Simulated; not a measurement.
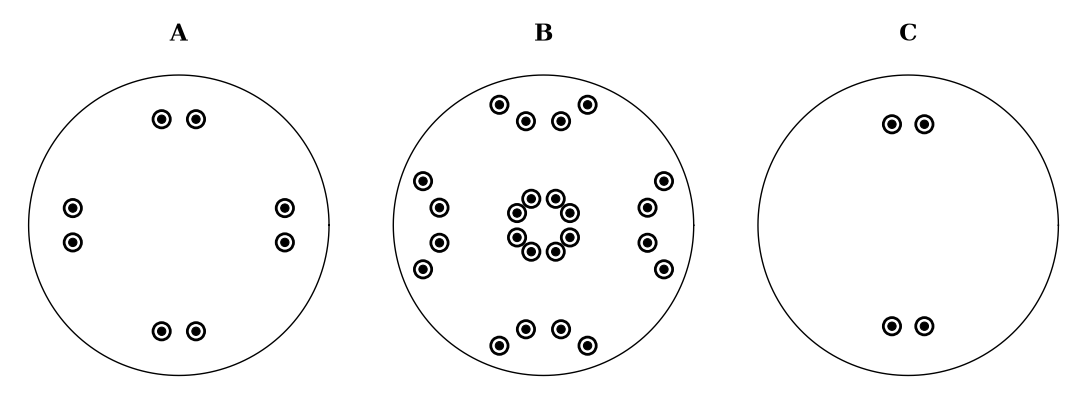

Stereographic projection: filled dots lie in the upper hemisphere, open rings in the lower. Each shows the poles of one general form. The c axis points at the viewer. Computed from the symmetry of the structures below (computed or model cells, partly hypothetical).

> Match each stereogram to its crystal.
1. Ba2ZrS4, I4/mmm, No. 139
2. Mo, Im-3m (No. 229)
3. Bi2SO2, Pnnm, No. 58

A is 1 (point group 4/mmm); B is 2 (point group m-3m); C is 3 (point group mmm).

Cost: 3 timed runs behind this needed 3.6 s to 8.5 min of wall time each, on 2 to 4 threads of Arm Neoverse V1 or Arm Neoverse V2. The hosts were shared with other jobs. The program was a development build.
